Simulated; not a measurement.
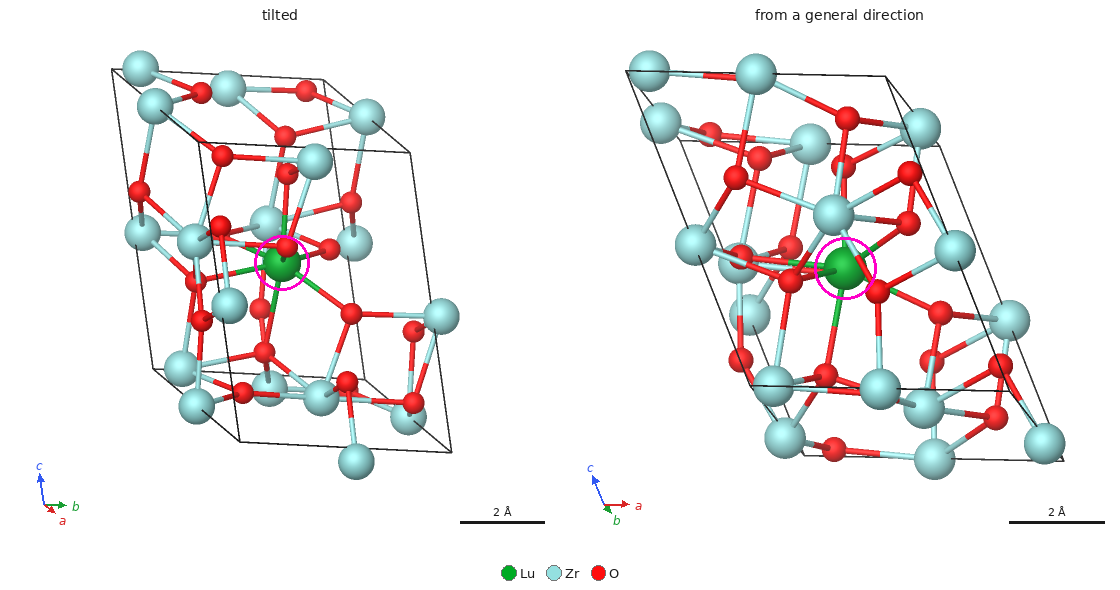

Drawn in the ball-and-stick manner and seen slightly off an axis and from a general direction. Lines trace the edges of the supercell. The host is ZrO₂, in a cell of 24 sites, and the cell is neutral. A ring marks the defect's site.

Name the defect and give its surroundings.

Answer. Lutetium on a zirconium site (a substitutional impurity). It is bonded to seven O at about 2.2 to 2.3 Å. Not all metal-metal contacts are counted.

The atoms were relaxed in the host's cell with DFT PBE, scalar-relativistic, plane waves, PAW.

Cost: the PBE relaxation behind this (24 atoms in its input) took 2.2 min (wall time) on 8 threads of Arm Neoverse V1, with a peak memory of 1.6 GiB. The machine was shared with other jobs. The program was a development build.
